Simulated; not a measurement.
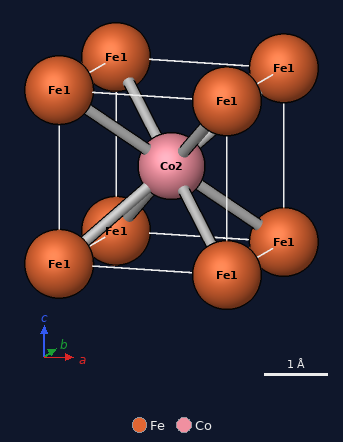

Figure 1. The structure (ball-and-stick view of the cell of the calculation, seen slightly off an axis; atoms are numbered from 1 in the order of the input). Near neighbours in the crystal (not all of them lie inside the picture): Fe has 8 Co at 2.46 Å; Co has 8 Fe at 2.46 Å.

**Single-point calculation, with input and output: FeCo**

- system: FeCo (2 atoms in the cell)
- method: DFT PBE, scalar-relativistic, plane waves, PAW, spin-polarised

The structure derives from a Materials Project entry. It belongs to a series of runs on one base structure; here: input drawn at random. Figures and captions count atoms from 1; the log counts them from 0 in places.

Log:
```
Warning: basis.ecutwfc = 280 eV is below the records' recommended 420 eV, and the density's cutoff is lower with it unless basis.ecutrho_ratio is high enough to keep the records' density cutoff: compare with a run at a higher cutoff
Engine: dft, x86_64-unknown-linux-gnu
Pseudopotentials: kind: paw
Pseudopotential: Fe, paw, valence charge 16, recommended cutoff 420 eV (normal), Fe.paw
Pseudopotential: Co, paw, valence charge 17, recommended cutoff 420 eV (normal), Co.paw
Functional definition: PBE
  parameter kappa = 0.804
  parameter beta = 0.06672455060314922
  exchange = pbe_x(kappa = kappa, mu = beta*pi^2/3)
  correlation = pbe_c(beta = beta)
Crystal: 2 atoms, lattice volume = 22.883 Å³
Basis set: ecut = 280 eV, 251 PW (Γ), exchange–correlation on 32×32×32 points (8 copies of the dense FFT grid, shifted against one another)
Bands: 24, of which v1, the nominal top of the filled ones, is band 17 counted from 1 (16 counted from 0)
Symmetry: 48 space group operations
Space group: Pm-3m (ITA 221), of the structure as read, at distance tolerance 2.8e-5 Å
Magnetic group: BNS 221.92 (UNI 1594), of the structure as read, at distance tolerance 2.8e-5 Å
k-points: 20 of 216
Non-local potential: Fe, projectors of the file, l = 0: 3, l = 1: 2, l = 2: 3, l = 3: 1
Non-local potential: Co, projectors of the file, l = 0: 3, l = 1: 2, l = 2: 3, l = 3: 1
PAW form: soft (Blöchl's): semilocal exchange-correlation on the pseudo side does not see the compensation charge
PAW one-centre angular grid: Fe, 590 points (default); XC on 64 Gauss nodes
PAW one-centre angular grid: Co, 590 points (default); XC on 64 Gauss nodes
Initial density: superposition of atomic densities (chi_scale 0.1, normalization cell)
Starting moments: Σ|m| = 5.23 μB on 2 of 2 sites
Initial wavefunctions: pseudopotential atomic-orbital guess
Functional: x = pbe(κ = 0.804, μ = 0.2195149727645171), c = pbe(β = 0.06672455060314922)
SCF iter   1: F=—  HF=-9604.232002 eV  |F-HF|=—  |Δ(HF+E_count)|=         —  Δρ=6.64e-2 (↑3.42e-2 ↓6.64e-2)  dr2=1.44e0  dr2_m=1.71e-1  M=4.766 μB ∫|m|=4.787 μB  β_m=0.30  ethr=3.10e-3  ⟨swp⟩=4.0  Hψ=3414  notcnv=0
preconditioner: auto → none  [insulator: Δε(μ)=0.117 eV  Ē_g=10.191 eV  σ=0.100 eV  W_gap=0.59  n_scr=6 (ndim 8)  ℏωp=32.0 eV  f_vac=0.000  D(μ)=0.98/eV (n_scr^D=6)  ε∞_Penn≈10.9]
SCF iter   2: F=—  HF=-9604.960723 eV  |F-HF|=—  |Δ(HF+E_count)|=   7.29e-1  Δρ=2.46e-1 (↑5.42e-2 ↓2.46e-1)  dr2=1.79e1  dr2_m=2.08e0  M=4.652 μB ∫|m|=4.697 μB  β_m=0.30  ethr=3.10e-3  ⟨swp⟩=2.3  Hψ=1898  notcnv=0  defer=72
SCF iter   3: F=—  HF=-9604.356204 eV  |F-HF|=—  |Δ(HF+E_count)|=   6.05e-1  Δρ=9.07e-2 (↑2.47e-2 ↓9.07e-2)  dr2=1.84e0  dr2_m=4.38e-1  M=4.736 μB ∫|m|=4.783 μB  β_m=0.30  ethr=3.10e-3  ⟨swp⟩=2.4  Hψ=1480  notcnv=0  defer=72
SCF iter   4: F=—  HF=-9604.367235 eV  |F-HF|=—  |Δ(HF+E_count)|=   1.10e-2  Δρ=4.22e-2 (↑1.80e-2 ↓4.22e-2)  dr2=3.90e-1  dr2_m=1.13e-1  M=4.730 μB ∫|m|=4.801 μB  β_m=0.30  ethr=3.10e-3  ⟨swp⟩=1.7  Hψ=1137  notcnv=0  defer=71
SCF iter   5: F=—  HF=-9604.451854 eV  |F-HF|=—  |Δ(HF+E_count)|=   8.46e-2  Δρ=5.01e-2 (↑1.97e-2 ↓5.01e-2)  dr2=8.99e-1  dr2_m=8.73e-2  M=4.678 μB ∫|m|=4.783 μB  β_m=0.30  ethr=1.18e-3  ⟨swp⟩=2.0  Hψ=1266  notcnv=0  defer=72
SCF iter   6: F=—  HF=-9604.425827 eV  |F-HF|=—  |Δ(HF+E_count)|=   2.60e-2  Δρ=1.22e-2 (↑1.22e-2 ↓1.10e-2)  dr2=2.19e-3  dr2_m=2.79e-2  M=4.710 μB ∫|m|=4.822 μB  β_m=0.30  ethr=1.18e-3  ⟨swp⟩=2.0  Hψ=1212  notcnv=0  defer=72
SCF iter   7: F=—  HF=-9604.436468 eV  |F-HF|=—  |Δ(HF+E_count)|=   1.06e-2  Δρ=1.11e-2 (↑9.23e-3 ↓1.11e-2)  dr2=1.06e-3  dr2_m=2.14e-2  M=4.714 μB ∫|m|=4.838 μB  β_m=0.30  ethr=6.64e-6  ⟨swp⟩=2.0  Hψ=1187  notcnv=0  defer=71
Mixer restart at iter 7: flushing history
spin-set hold released at iteration 7 (site moments contracting): the magnetisation degrees of freedom join the quasi-Newton model from the next iteration; the mixer history was flushed
SCF iter   8: F=—  HF=-9604.443527 eV  |F-HF|=—  |Δ(HF+E_count)|=   7.06e-3  Δρ=8.38e-3 (↑8.38e-3 ↓6.87e-3)  dr2=1.23e-2  dr2_m=9.18e-3  M=4.709 μB ∫|m|=4.846 μB  β_m=0.46  ethr=3.21e-6  ⟨swp⟩=2.2  Hψ=1312  notcnv=0  defer=71
SCF iter   9: F=—  HF=-9604.475678 eV  |F-HF|=—  |Δ(HF+E_count)|=   3.22e-2  Δρ=4.32e-2 (↑8.88e-3 ↓4.32e-2)  dr2=5.10e-1  dr2_m=7.26e-2  M=4.740 μB ∫|m|=4.877 μB  β_m=0.09  ethr=3.21e-6  ⟨swp⟩=2.2  Hψ=1812  notcnv=0  defer=71  recentre
SCF iter  10: F=—  HF=-9604.447519 eV  |F-HF|=—  |Δ(HF+E_count)|=   2.82e-2  Δρ=5.93e-3 (↑5.61e-3 ↓5.93e-3)  dr2=4.56e-5  dr2_m=6.96e-3  M=4.715 μB ∫|m|=4.860 μB  β_m=0.27  ethr=3.21e-6  ⟨swp⟩=2.0  Hψ=1918  notcnv=0  defer=71
SCF iter  11: F=—  HF=-9604.451892 eV  |F-HF|=—  |Δ(HF+E_count)|=   4.37e-3  Δρ=3.49e-3 (↑3.49e-3 ↓1.98e-3)  dr2=5.26e-4  dr2_m=1.45e-3  M=4.714 μB ∫|m|=4.878 μB  β_m=0.38  ethr=1.38e-7  ⟨swp⟩=2.5  Hψ=1717  notcnv=0  defer=71
SCF iter  12: F=—  HF=-9604.452690 eV  |F-HF|=—  |Δ(HF+E_count)|=   7.97e-4  Δρ=1.56e-3 (↑6.68e-4 ↓1.56e-3)  dr2=5.03e-4  dr2_m=1.97e-4  M=4.717 μB ∫|m|=4.895 μB  β_m=0.64  ethr=1.38e-7  ⟨swp⟩=2.4  Hψ=1646  notcnv=0  defer=71
SCF iter  13: F=—  HF=-9604.452716 eV  |F-HF|=—  |Δ(HF+E_count)|=   2.60e-5  Δρ=3.45e-4 (↑3.45e-4 ↓2.15e-4)  dr2=4.00e-5  dr2_m=5.09e-6  M=4.717 μB ∫|m|=4.897 μB  β_m=0.71  ethr=1.38e-7  ⟨swp⟩=2.1  Hψ=1420  notcnv=0  defer=71
SCF iter  14: F=—  HF=-9604.452624 eV  |F-HF|=—  |Δ(HF+E_count)|=   9.13e-5  Δρ=3.02e-4 (↑6.56e-5 ↓3.02e-4)  dr2=2.51e-5  dr2_m=3.32e-6  M=4.717 μB ∫|m|=4.898 μB  β_m=0.84  ethr=1.21e-7  ⟨swp⟩=2.5  Hψ=1236  notcnv=0  defer=71
SCF iter  15: F=—  HF=-9604.452623 eV  |F-HF|=—  |Δ(HF+E_count)|=   9.77e-7  Δρ=1.58e-5 (↑1.03e-5 ↓1.58e-5)  dr2=1.02e-7  dr2_m=5.56e-9  M=4.718 μB ∫|m|=4.898 μB  β_m=0.86  ethr=7.62e-8  ⟨swp⟩=1.0  Hψ=889  notcnv=0  defer=71
SCF iter  16: F=-9604.452623 eV  HF=-9604.452623 eV  |F-HF|=8.37e-11  |Δ(HF+E_count)|=   4.35e-9  Δρ=1.20e-6 (↑1.20e-6 ↓1.01e-6)  dr2=1.52e-10  dr2_m=1.73e-10  M=4.718 μB ∫|m|=4.898 μB  ethr=3.03e-10  ⟨swp⟩=6.4  Hψ=3022  notcnv=0
SCF 1 converged in 16 iterations: F = -9604.452623 eV  dr2 = 1.52e-10
  greatest PAW one-centre occupation: 1.006 electrons in one spin orbital (limit 2), on the Fe atom at site 0 (counted from 0), in its partial waves of l = 1
```

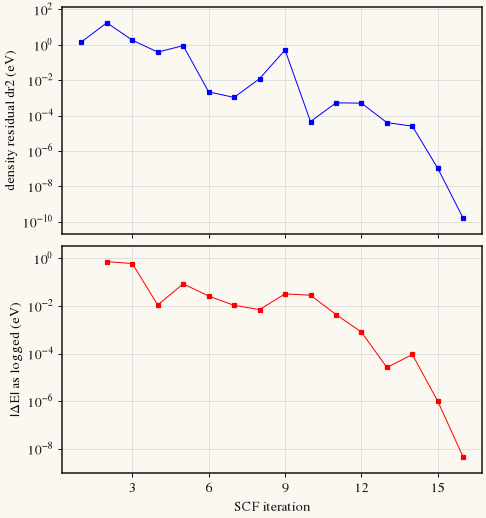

Figure 2. Convergence of the self-consistent field: density residual dr2 and size of the energy change against the SCF iteration. The residual falls unevenly and jumps up by a factor of two or more 5 times on the way down.

```
SCF converged after 16 iterations
Magnetization: 4.7177 μB (18.8589 up, 14.1411 down)
Absolute magnetization: 4.8985 μB (∫|ρ↑−ρ↓|, with the PAW one-centre terms)
Spin contamination: 0.0673 ħ² per cell (⟨S²⟩ above its minimum at these occupations)
Per-site moments (μB) at R_I (Å): [(2.9169262971532155, 1.0142008489004124), (1.8571282855496567, 1.0142008489004124)]
Free energy (F): -9604.452623 eV
Harris-Foulkes:  -9604.452623 eV  (|F-HF|=8.37e-11)
Internal energy: -9604.445803 eV  (E = F + TS)
E sigma→0 (E₀):  -9604.449213 eV
Entropy (-TS):   -0.006820 eV (-3.410 meV/atom)
Fermi energy:    18.259668 eV
--- Per-component energies (eV) ---
  E_band       = -485.808646
  E_kinetic    = 805.223273
  E_local      = -5011.861085  (includes V_loc(G=0)·N_el)
  E_nonlocal   = 709.683917
  E_hartree    = 2109.467005
  E_xc         = -275.256790
  E_vxc        = -354.767382  (∫ρ·V_xc dr)
  E_paw        = -2913.839991  (= ΣΔE_a)
  E_vpaw       = -853.019227  (= ΣTr[D̂ρ^β])
  E_aug_tail   = -0.001811  (compensation charges beyond the density's cutoff)
  E_ewald      = -5027.860323
  E_smearing   = -0.006820  (= −TS)
  E_closure    = -0.000000  (closes the sum)
  Σ components = -9604.452623   (vs F -9604.452623, Δ=0.00e0)
--- Forces (eV/Å), atoms counted from 1 ---
  atom   1  Fe    -0.00000000    -0.00000000    -0.00000000
  atom   2  Co     0.00000000    -0.00000000    -0.00000000
  max |Σ_I F_I| component: 3.03e-28 eV/Å
--- Stress (GPa, compression-positive) ---
        7.724766       0.000000       0.000000
       -0.000000       7.724766       0.000000
        0.000000       0.000000       7.724766
  P = ⅓ Tr σ = 7.7248 GPa (77.248 kbar)
--- Band table (eV; the first three rows and the last of 40) ---
  k-point 0 ↑: bands = ["-78.3415", "-70.9890", "-41.6338", "-41.6338", "-41.6338", "-36.9466", "-36.9466", "-36.9466", "9.2222", "12.8559", "12.8559", "15.0385", "15.0385", "15.0385", "16.1958", "16.1958", "17.2991", "17.2991", "17.2991", "27.4498", "27.4498", "27.4498", "32.8515", "32.8515"]
  k-point 1 ↑: bands = ["-78.3076", "-70.9860", "-41.6268", "-41.6268", "-41.6238", "-36.9440", "-36.9409", "-36.9409", "9.7920", "13.0749", "13.0787", "15.1226", "15.1226", "15.1894", "15.9864", "16.3365", "16.9405", "16.9405", "17.1598", "24.4019", "28.4268", "28.4268", "33.0403", "34.6266"]
  k-point 2 ↑: bands = ["-78.2838", "-70.9827", "-41.6343", "-41.6139", "-41.6139", "-36.9683", "-36.9308", "-36.9308", "11.3148", "13.4248", "13.7022", "15.2689", "15.2689", "15.4290", "15.5913", "16.2640", "16.2640", "16.6123", "16.7862", "20.2385", "30.9495", "30.9495", "33.6681", "35.7041"]
  k-point 19 ↓: bands = ["-76.1132", "-67.5833", "-39.4887", "-39.4887", "-39.4887", "-33.6972", "-33.6972", "-33.6972", "15.6226", "15.6226", "15.6226", "16.0586", "16.0586", "16.0586", "18.8161", "18.8161", "19.7411", "19.7411", "26.6667", "26.6667", "26.6667", "27.0376", "27.0376", "27.0376"]
--- Löwdin populations: 2 sites ---
  site symbol       q [e]    m [muB]
     0     Fe     15.7300     2.9627
     1     Co     16.8192     1.8449
  spilling = 0.013658 (of n_electrons = 33.000000)
```

File populations.tsv:
```
# site	symbol	l	j	q_up	q_dn
# orbitals = lowdin
# n_electrons = 33.000000
# spilling = 0.013658
0	Fe	0_3S	-	0.993492	0.993868
0	Fe	0_4S	-	0.487827	0.482751
0	Fe	1_3P	-	2.998505	2.998319
0	Fe	2_3D	-	4.866563	1.908707
1	Co	0_3S	-	0.993617	0.993449
1	Co	0_4S	-	0.485146	0.482710
1	Co	1_3P	-	2.998601	2.997806
1	Co	2_3D	-	4.854698	3.013219
```

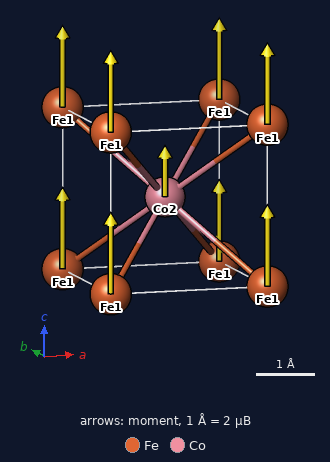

Figure 3. Magnetic moments of the sites as yellow arrows (ball-and-stick view of the cell of the calculation, seen slightly off an axis; atoms are numbered from 1 in the order of the input); small moments hardly show. The run is collinear, so the axis drawn is arbitrary. Site moments: Fe1 (2.92 μB); Co2 (1.86 μB). They are counted near the atoms and needn't add up to the moment of the cell.

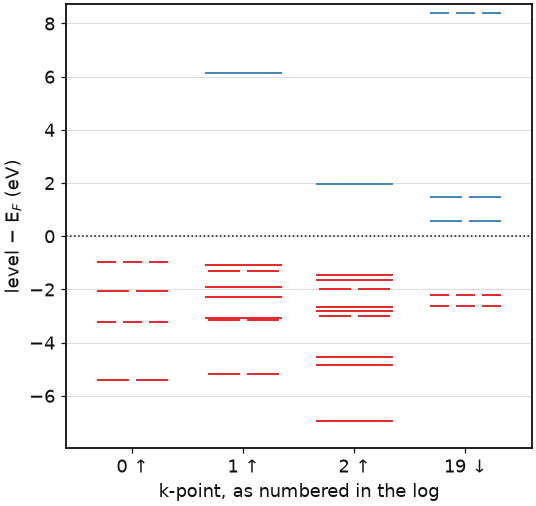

Figure 4. Kohn–Sham levels near the Fermi level (dotted) at the few k-points that the log prints; levels within 0.02 eV of each other stand side by side. The system is metallic on the full mesh.

The run was set up as follows.

The input:
```yaml
crystal:
  lattice:
    - [2.8390261, 0.0, 0.0]
    - [0.0, 2.8390261, 0.0]
    - [0.0, 0.0, 2.8390261]
  atoms:
    - { symbol: Fe, position: [0.0, 0.0, 0.0], spin: 3.16 }
    - { symbol: Co, position: [0.5, 0.5, 0.5], spin: 2.07 }
basis:
  ecutwfc: 280
  precision: f64
kpoints:
  mp_grid: { grid: [6, 6, 6] }
hamiltonian:
  xc: pbe
scf:
  occupations: { method: gaussian, width: 0.1 }
  lower_state_search: "off"
output:
  forces: true
  stress: true
  eigenvalues: true
  populations: true
magnetization:
  spin_polarized: true
```

Launch command:
```bash
dft run input.yaml --threads 1 --pin off --max-ram 1331MiB --backend cpu --events-out ev --progress --plain --runs-dir out
```

Key numbers:

- outcome: converged
- space group (tolerance 0.01 Å): Pm-3m (221)
- electrons treated: 33
- free energy: −9604.4526 eV
- Fermi energy: 18.260 eV
- gap on the k-point mesh: none (metallic)
- net moment of the cell: 4.72 μB
- integrated absolute moment: 4.90 μB
- pressure: 7.72 GPa
- largest force (length of the vector): under 0.001 eV/Å
- hardware: 1 thread of an x86-64 CPU, shared host
- wall time: 3.8 s
- peak memory: 0.29 GiB

The program warns: the cutoff is below the recommended one.
